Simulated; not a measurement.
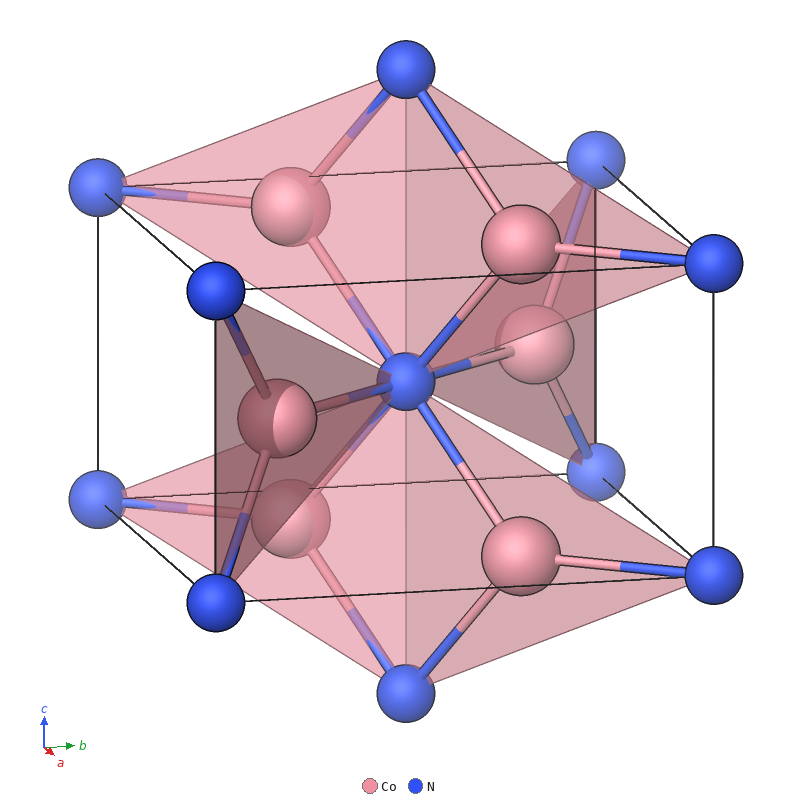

An orthographic polyhedral view of the structure, slightly off an axis. Atoms at the boundary of the conventional unit cell (the box) are drawn once for each face, edge or corner they touch. Some atoms of the next cells are drawn as well. Cell: a = 4.29 Å, b = 4.54 Å, c = 2.83 Å, α = 90.00°, β = 90.00°, γ = 90.00°.

Starting structure: a structure as deposited in the Crystallography Open Database. Earlier steps of the study may have refined or changed the cell and positions. An electronic-structure calculation with the program was run on it.

Write a short crystallographic description.

The solid is Co$_{2}$N. It belongs to space group Pnnm (No. 58) and has a primitive orthorhombic lattice. Content of the cell: 4 Co, 2 N (Z = 2). Each Co atom is coordinated by three N at about 1.9 Å. Around each N lie six Co in an octahedral arrangement at about 1.9 Å. Some metal-metal contacts may not be counted. The bonds build a three-dimensional framework.

Method used: unnamed code, DFT PBE, scalar-relativistic, plane waves, PAW. It ran with an energy cutoff of 420 eV, 8×8×12 k-points, Gaussian smearing of 0.1 eV, no spin polarisation (a spin-restricted run, not always the ground state).

Is it conducting or gapped at this level?

No gap: in this calculation bands cross the Fermi level.

What charge does Bader's analysis assign to each element?

Co +0.58 e; N -1.17 e.

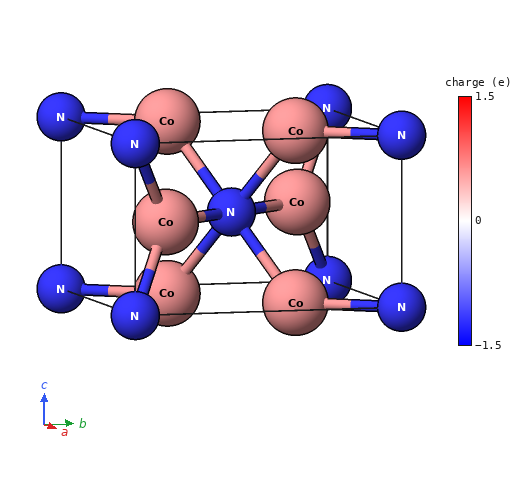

The atoms coloured by those charges. The run's cell of 6 atoms is drawn.

Does this geometry sit at a stationary point of the energy?

Yes. All forces vanish to within 0.01 eV/Å. The pressure is 0.0 GPa, close to zero.

The PBE single point behind this (6 atoms in its input) needed 2.4 min of wall time on one thread (processor not recorded). The program was a development build.
